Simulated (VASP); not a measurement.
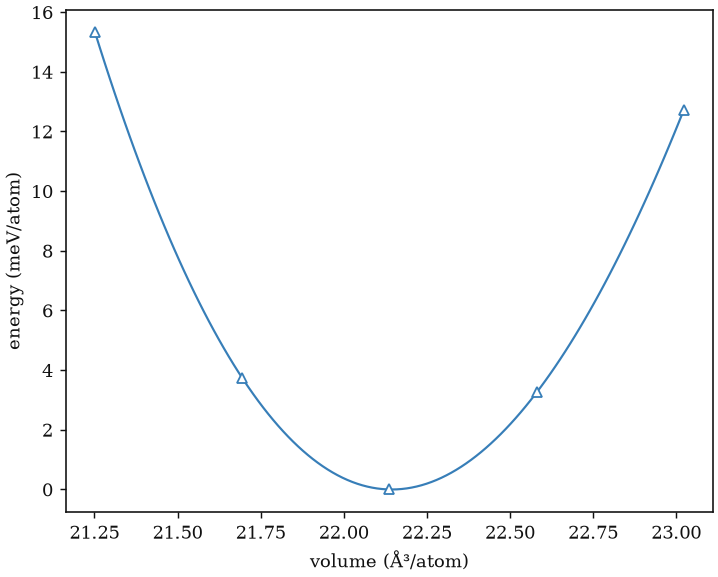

The picture above shows the energy against volume.

Method: plane-wave DFT, no spin polarisation; energies at scaled volumes of the given cell, shape and fractions fixed, counted from the fit's minimum, third-order Birch-Murnaghan fit (VASP 6.6.1). Level: LDA.

### For which of these solids was it computed?
A. Ge₂Mo, I4/mmm (No. 139)
B. Sb₂Pt, Pa-3 (No. 205)
C. Ga₂AsP, R3m (No. 160)

B, Sb₂Pt: energy from 0.00 meV/atom to 15.32 meV/atom, V0 22.14 Å³/atom, B0 126 GPa. The others give: Ga₂AsP, energy from 0.00 meV/atom to 9.18 meV/atom, V0 20.82 Å³/atom, B0 81.8 GPa; Ge₂Mo, energy from 0.00 meV/atom to 15.34 meV/atom, V0 14.6 Å³/atom, B0 191 GPa.

For Ga₂AsP, limits of the calculation: the atomic fractions, and in a volume scan the shape, are frozen while scaling, which makes layered, chain and framework solids too stiff.

For Ge₂Mo, limits of the calculation: the atomic fractions, and in a volume scan the shape, are frozen while scaling, which makes layered, chain and framework solids too stiff.

For Sb₂Pt, limits of the calculation: spin-orbit coupling left out, heavy elements.

Run times: 18 timed runs behind this (LDA equation of state; inputs of 3 to 12 atoms) needed 47 s to 8.6 min of wall time each (median 1.7 min), on 1 to 4 MPI ranks of various AMD EPYC and Intel Xeon processors. Launch command of the longest: `mpirun -np 2 vasp_std > vasp.out`. The hosts were shared with other jobs.
